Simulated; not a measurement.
The coordinates of a crystal:

```
CELL_PARAMETERS angstrom
2.45579 0.00000 0.00000
-1.22784 2.12681 0.00000
-0.61397 -1.06340 3.56176
ATOMIC_POSITIONS crystal
C 0.64658 0.29655 0.47192
C 0.35342 0.70345 0.52808
```

Summarise the structure in words.

Answer. The element is carbon. The atoms follow space group P-1 (No. 2); the Bravais lattice is primitive triclinic. The cell holds two atoms. The coordination shell of C holds three C in a distorted trigonal planar arrangement at 1.34 to 1.50 Å. The contacts within bonding distance build C layers parallel to (001).

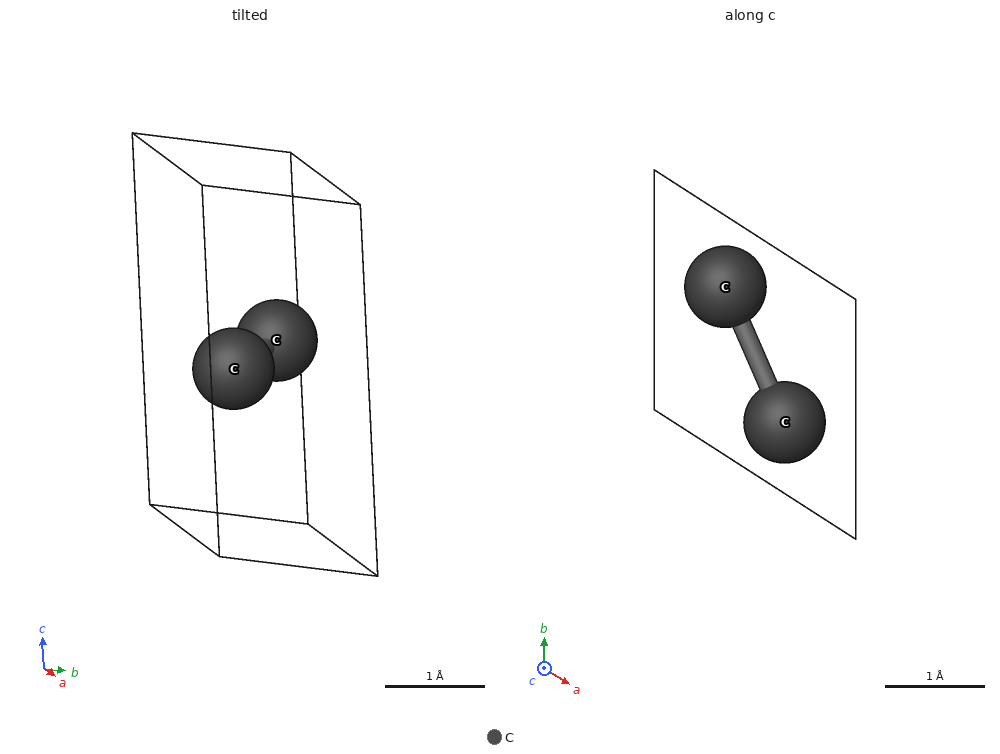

The crystal in a ball-and-stick representation, seen slightly off an axis and along the c axis. The wireframe shows the conventional unit cell.

Provenance: a structure as deposited in the Crystallography Open Database. The cell was then strained or its atoms displaced on purpose. It was run through an electronic-structure code as a DFT input.

At this level of theory the run's own cell isn't at rest (forces up to 6.5 eV/Å), so its distances can differ from those at equilibrium, the more so the softer the solid.

Run time: the r2SCAN single point behind this (2 atoms in its input) took 12 s of wall time on 2 threads of Arm Neoverse V2, with a peak memory of 0.62 GiB. Launch command: `dft run input.yaml --threads 2 --pin off --max-ram 5120MiB --backend cpu --events-out ev --progress --plain --runs-dir out`. The host was shared, so the time is rough. The program was a development build.
